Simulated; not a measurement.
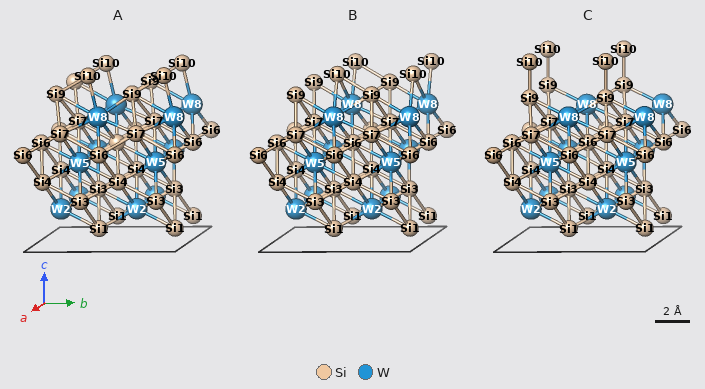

3 geometries from one constrained relaxation of a slab of composition Si₇W₃ (cut from the I4/mmm phase), in shuffled order. A ball-and-stick model of the 2 × 2 repeat of the cell, outlined in the plane, without the vacuum, seen slightly off an axis.

Case: Si put at a top Si site. The slab is the (1 0 1) face of Si2W with Si on it. 4 atoms are held fixed.

These are results of DFT PBEsol, scalar-relativistic, plane waves, PAW, not measurements. Set-up: plane-wave cutoff 420 eV; k-point mesh 10 × 7 × 1; occupations gaussian; smearing width 0.1 eV; no spin polarisation; dipole correction; atoms relaxed in a fixed cell; force threshold 0.03 eV/Å; at most 70 steps.

Q: Put them in the order of the run, from the start to the converged end.

A: C, A, B. They are steps 0, 12, 24, at +1.430 eV per cell of the calculation, +0.482 eV per cell of the calculation relative to the last. Over 23 accepted moves (24 points after the start) the energy falls by 1.430 eV per cell of the calculation. The largest force component left free by the constraints goes from 1 to 0.016 eV/Å. 1 step only repeated the SCF at the same geometry. The atom that moves furthest is Si10 (2.83 Å at 70° to the normal (−c side)). Largest moves by element: Si 2.83 Å, W 0.01 Å. The cell doesn't change. Near-neighbour distances that change, for instance: Si9–Si10 5.033 → 2.417 Å, W8–Si10 5.141 → 2.749 Å, W8–Si10 (another image) 4.020 → 2.752 Å, Si9–Si10 (another image) 3.897 → 2.811 Å. New near contacts form, among them: Si9–Si10 (5.03 → 2.42 Å), W8–Si10 (4.02 → 2.75 Å), W8–Si10 (5.14 → 2.75 Å). Bond angles that change, for instance: Si7–Si9–W8 107.9° → 100.8°, W8–Si9–W8 120.2° → 115.5°, W8–Si9–W8 76.9° → 73.0°.

Limits of the set-up: the periodic images lie only 3.2 Å apart, so the values are limited by the cell's size.

Time and hardware: the PBEsol relaxation behind this (10 atoms in its input) took 5.7 min of wall time on 2 threads of AMD EPYC 9R45 (Zen 5), with a peak memory of 0.9 GiB. The command was `dft run input.yaml --threads 2 --pin off --max-ram 5120MiB --backend cpu --events-out ev --progress --plain --runs-dir out`. The host was shared, and the program was a development build.
